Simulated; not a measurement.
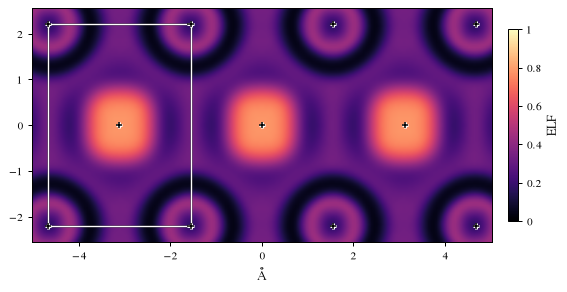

The ELF on a plane through atoms (crosses mark nuclei in the plane).

The calculation used DFT PBE, scalar-relativistic, plane waves, PAW.

Candidates:
A. InTe, a = 6.29 Å, b = 6.29 Å, c = 6.29 Å, α = 90.00°, β = 90.00°, γ = 90.00°. Space group Fm-3m; computed without spin polarisation.
B. MgRh, a = 3.12 Å, b = 3.12 Å, c = 3.12 Å, α = 90.00°, β = 90.00°, γ = 90.00°. Space group Pm-3m; computed without spin polarisation.

Q: Which system is this?

A: Candidate B: MgRh on the (11̄0) plane of the conventional cell, which holds Mg and Rh. Mg–Rh (2.70 Å): the ELF is about 0.30 at the midpoint; no localised pair shows between them.

Cost: of two timed runs behind this (inputs of 2 atoms), the shorter took 13 s of wall time and the longer 16 s, on one thread of Arm Neoverse V2. The hosts were shared with other jobs. The program was a development build.
